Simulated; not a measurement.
# YbTlS2 (R-3m): reference runs, part 2 of 2

Earlier steps stand in the parts before.

**6. Single point, PBEsol, collinear spin, ferromagnetic start, 23.99 Å³/atom (volume scaled by 0.98)**

input.yaml

```yaml
crystal:
  lattice:
    - [2.0321161568, 1.1732428101, 6.7073041909]
    - [-2.0321161568, 1.1732428101, 6.7073041909]
    - [0.0, -2.3464856203, 6.7073041909]
  atoms:
    - { symbol: Tl, position: [0.5, 0.5, 0.5] }
    - { symbol: Yb, position: [0.0, 0.0, 0.0], spin: 1.0 }
    - { symbol: S, position: [0.742288, 0.742288, 0.742288] }
    - { symbol: S, position: [0.257712, 0.257712, 0.257712] }
hamiltonian:
  xc: pbesol
  pseudopotentials: { kind: paw }
magnetization:
  spin_polarized: true
kpoints:
  mp_grid: { grid: [8, 8, 8] }
scf:
  occupations: { method: fermi_dirac, width: 0.05 }
output:
  forces: true
  stress: true
  eigenvalues: true
  write_density: true
  write_potential: true
  elf: true
  volumetric_format: npy
```

Potentials or basis: built-in PAW.

Run with:

```bash
$ dft run input.yaml --threads 2 --pin off --max-ram 5632MiB --backend cpu --events-out ev --progress --plain --runs-dir out
```

Run time: 24 s. Hardware: 2 threads of Arm Neoverse V2, shared host; peak memory 0.59 GiB.

It converged, with:

| Property | Result |
| --- | --- |
| Free energy | -26746.8586 eV |
| Pressure | -1.1 GPa |
| Largest force | 0.777 eV/Å |
| Band gap on the k mesh | none (metal or under the smearing width) |
| Net moment | 0.39 μB per cell |
| Absolute moment | 0.39 μB per cell |
| Site moments | Tl +0.01; Yb +0.34; S +0.02 μB |

Caveat: without U or exact exchange the open f shell lies at the Fermi level, which spoils levels, moments and volumes.

**7. Single point, PBEsol, collinear spin, ferromagnetic start, 24.48 Å³/atom**

input.yaml, as its differences from that of step 6:

```diff
@@ -2,5 +2,5 @@
   lattice:
-    - [2.0321161568, 1.1732428101, 6.7073041909]
-    - [-2.0321161568, 1.1732428101, 6.7073041909]
-    - [0.0, -2.3464856203, 6.7073041909]
+    - [2.0458470879, 1.1811703669, 6.7526251886]
+    - [-2.0458470879, 1.1811703669, 6.7526251886]
+    - [0.0, -2.3623407338, 6.7526251886]
   atoms:
@@ -23,5 +23 @@
   eigenvalues: true
-  write_density: true
-  write_potential: true
-  elf: true
-  volumetric_format: npy
```

Run with:

```bash
$ dft run input.yaml --threads 2 --pin off --max-ram 5632MiB --backend cpu --events-out ev --progress --plain --runs-dir out
```

It took 20 s on 2 threads of Arm Neoverse V2, shared host; peak memory 0.59 GiB.

Results (log left out):

```
Free energy            : -26746.8386 eV
Pressure               : -2.1 GPa
Largest force          : 0.802 eV/Å
Band gap on the k mesh : none (metal or under the smearing width)
Net moment             : 0.40 μB per cell
Absolute moment        : 0.40 μB per cell
Site moments           : Tl +0.01; Yb +0.34; S +0.02 μB
```

Caveat: without U or exact exchange the open f shell lies at the Fermi level, which spoils levels, moments and volumes.

**8. Single point, PBEsol, collinear spin, ferromagnetic start, 24.97 Å³/atom (volume scaled by 1.02)**

input.yaml, as its differences from that of step 7:

```diff
@@ -2,5 +2,5 @@
   lattice:
-    - [2.0458470879, 1.1811703669, 6.7526251886]
-    - [-2.0458470879, 1.1811703669, 6.7526251886]
-    - [0.0, -2.3623407338, 6.7526251886]
+    - [2.059396139, 1.1889929152, 6.797345864]
+    - [-2.059396139, 1.1889929152, 6.797345864]
+    - [0.0, -2.3779858304, 6.797345864]
   atoms:
```

Run with:

```bash
$ dft run input.yaml --threads 2 --pin off --max-ram 5632MiB --backend cpu --events-out ev --progress --plain --runs-dir out
```

It took 19 s on 2 threads of Arm Neoverse V2, shared host; peak memory 0.6 GiB.

Results (log left out):

```
Free energy            : -26746.8066 eV
Pressure               : -3.1 GPa
Largest force          : 0.825 eV/Å
Band gap on the k mesh : none (metal or under the smearing width)
Net moment             : 0.41 μB per cell
Absolute moment        : 0.41 μB per cell
Site moments           : Tl +0.01; Yb +0.35; S +0.02 μB
```

Caveat: without U or exact exchange the open f shell lies at the Fermi level, which spoils levels, moments and volumes.

**9. Single point, PBEsol, collinear spin, ferromagnetic start, 25.46 Å³/atom (volume scaled by 1.04)**

input.yaml, as its differences from that of step 8:

```diff
@@ -2,5 +2,5 @@
   lattice:
-    - [2.059396139, 1.1889929152, 6.797345864]
-    - [-2.059396139, 1.1889929152, 6.797345864]
-    - [0.0, -2.3779858304, 6.797345864]
+    - [2.0727692159, 1.1967138647, 6.8414857103]
+    - [-2.0727692159, 1.1967138647, 6.8414857103]
+    - [0.0, -2.3934277295, 6.8414857103]
   atoms:
@@ -23 +23,5 @@
   eigenvalues: true
+  write_density: true
+  write_potential: true
+  elf: true
+  volumetric_format: npy
```

Potentials or basis: built-in PAW.

Run with:

```bash
$ dft run input.yaml --threads 2 --pin off --max-ram 5632MiB --backend cpu --events-out ev --progress --plain --runs-dir out
```

It took 24 s on 2 threads of Arm Neoverse V2, shared host; peak memory 0.6 GiB.

Results (log left out):

```yaml
Free_energy: -26746.7637 eV
Pressure: -3.9 GPa
Largest_force: 0.846 eV/Å
Band_gap_on_the_k_mesh: none (metal or under the smearing width)
Net_moment: 0.42 μB per cell
Absolute_moment: 0.42 μB per cell
Site_moments: Tl +0.01; Yb +0.35; S +0.02 μB
```

Caveat: without U or exact exchange the open f shell lies at the Fermi level, which spoils levels, moments and volumes.

**10. Single point, PBEsol, collinear spin, ferromagnetic start, 25.95 Å³/atom (volume scaled by 1.06)**

input.yaml, as its differences from that of step 9:

```diff
@@ -2,5 +2,5 @@
   lattice:
-    - [2.0727692159, 1.1967138647, 6.8414857103]
-    - [-2.0727692159, 1.1967138647, 6.8414857103]
-    - [0.0, -2.3934277295, 6.8414857103]
+    - [2.0859719235, 1.2043364516, 6.8850632273]
+    - [-2.0859719235, 1.2043364516, 6.8850632273]
+    - [0.0, -2.4086729031, 6.8850632273]
   atoms:
```

Run with:

```bash
$ dft run input.yaml --threads 2 --pin off --max-ram 5632MiB --backend cpu --events-out ev --progress --plain --runs-dir out
```

Wall time 24 s (2 threads of Arm Neoverse V2, shared host); peak memory 0.61 GiB.

Results (log left out):

```
Free energy            : -26746.7112 eV
Pressure               : -4.7 GPa
Largest force          : 0.866 eV/Å
Band gap on the k mesh : none (metal or under the smearing width)
Net moment             : 0.42 μB per cell
Absolute moment        : 0.42 μB per cell
Site moments           : Tl +0.01; Yb +0.35; S +0.02 μB
```

Caveat: without U or exact exchange the open f shell lies at the Fermi level, which spoils levels, moments and volumes.

**11. Equation of state, PBEsol, collinear spin, ferromagnetic start**

No new run: the results of the series are fitted here.

What came out:

| Property | Result |
| --- | --- |
| Equilibrium volume | 23.52 Å³/atom |
| Bulk modulus at fixed shape and positions | 59 GPa |
| Pressure derivative of the bulk modulus | 4.4 |

Energy against volume, from the lowest point:
```tsv
volume (Å³/atom)	energy (meV/atom)
23.008	2.17
23.497	0.00
23.987	1.60
24.477	6.59
24.966	14.60
25.456	25.32
25.945	38.45
```

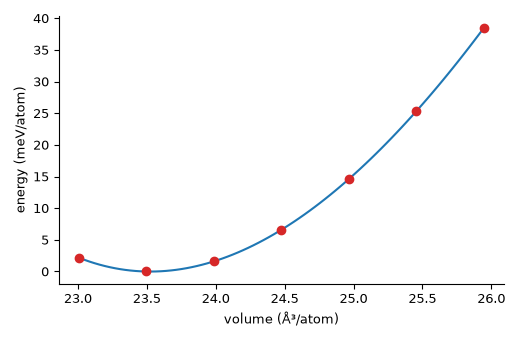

The points and the Birch-Murnaghan fit.

Caveat: the cell was scaled at fixed shape and fractional positions, which overstates the stiffness of a crystal with free parameters, most of all of layers and chains; without U or exact exchange the open f shell lies at the Fermi level, which spoils levels, moments and volumes. The state reached can hang on the start; a lower one may exist.

**12. The runs side by side**

| task | cell | gap on the mesh (eV) | pressure (GPa) | moment (μB) | largest force (eV/Å) |
| --- | --- | --- | --- | --- | --- |
| single point | as given | none | -2.1 | 0.40 | 0.80 |
| single point | atoms moved at random, drawn with an rms of 0.05 Å | none | -2.2 | 0.37 | 1.00 |
| equation of state | as given | - | - | - | - |

Alike in all rows: level PBEsol; potentials or basis built-in PAW; spin collinear, ferromagnetic start; k mesh 8 × 8 × 8; cutoff (eV) 420; smearing fermi-dirac 0.05 eV.

Caveats: without U or exact exchange the open f shell lies at the Fermi level, which spoils levels, moments and volumes; the cell was scaled at fixed shape and fractional positions, which overstates the stiffness of a crystal with free parameters, most of all of layers and chains (some runs).

Absolute energies hang on the potentials; compare differences alone.
